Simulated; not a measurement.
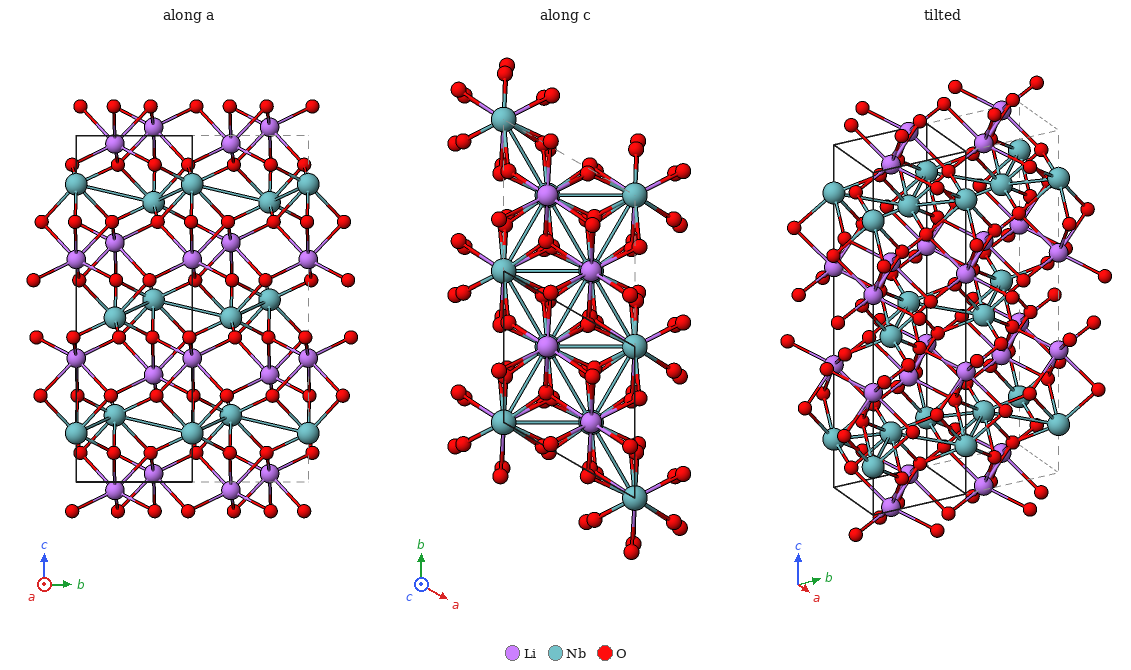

We look at a ball-and-stick model of the crystal along the a axis, along the c axis and slightly off an axis. The structure is repeated 1×2×1 times; solid lines mark one conventional unit cell. Some neighbours outside the box are added.

Caption:

Formula: LiNbO3. The structure has R-3 (No. 148) symmetry and a rhombohedral (trigonal R) lattice. Counting shared atoms by their share gives 6 Li, 6 Nb, 18 O, or 30 atoms.

The model was built from a structure as deposited in the Crystallography Open Database. It was relaxed at fixed volume with the program, DFT LDA, scalar-relativistic, plane waves, PAW.

At this level of theory the run's own cell isn't at rest (compressed, at 16 GPa), so its distances can differ from those at equilibrium, the more so the softer the solid.

Cost: the LDA fixed-volume relaxation behind this (10 atoms in its input) took 25 s of wall time on 2 threads of Arm Neoverse V2, with a peak memory of 0.44 GiB. The host was shared, and the program was a development build.
